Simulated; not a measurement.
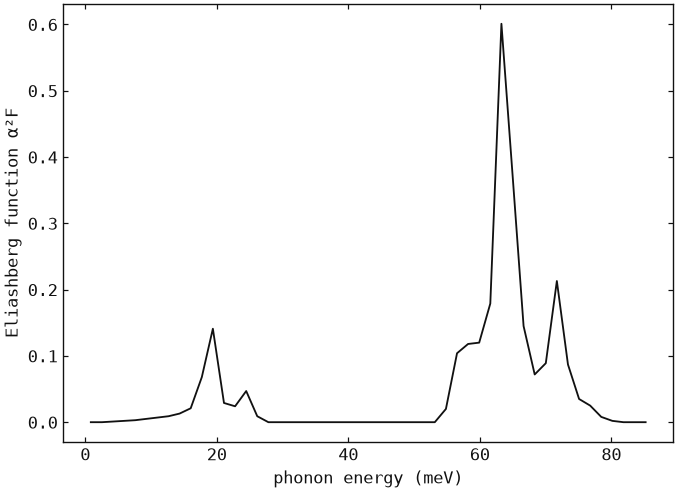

The picture above shows the Eliashberg function α²F against phonon energy.

How it was computed, with an electronic-structure code: plane-wave density functional theory, PAW datasets, Methfessel-Paxton smearing 0.2 eV: Eliashberg function alpha2F from a displaced supercell, averaged over each step of the axis. Level: PBEsol, no spin polarisation.

> For which of these solids was it computed?
A. HfC, Fm-3m (No. 225), 12.2 Å³/atom
B. HfB, Fm-3m (No. 225), 13.7 Å³/atom
C. Bi₂Pd, I4/mmm (No. 139), 24.1 Å³/atom

A, HfC: Eliashberg function α²F from 0.000 to 0.601. The others give: Bi₂Pd, Eliashberg function α²F from 0.000 to 0.505; HfB, Eliashberg function α²F from 0.000 to 1.127.

For Bi₂Pd, limits of the calculation: no spin-orbit coupling, which matters for these elements; not converged in the fine mesh; small supercell, couplings not converged in it.

For HfB, limits of the calculation: no spin-orbit coupling, which matters for these elements; not converged in the fine mesh; small supercell, couplings not converged in it.

For HfC, limits of the calculation: no spin-orbit coupling, which matters for these elements; not converged in the fine mesh; small supercell, couplings not converged in it.

Timing: 3 timed runs behind this (PBEsol phonon) needed 47 s to 29 min of wall time each, on 8 threads of various Arm Neoverse and Intel Xeon processors. Launch command: `dft run input.yaml --threads 8 --pin off --max-ram 15360MiB --backend cpu --events-out ev --progress --plain --runs-dir out`. The hosts were shared with other jobs. The program was a development build.
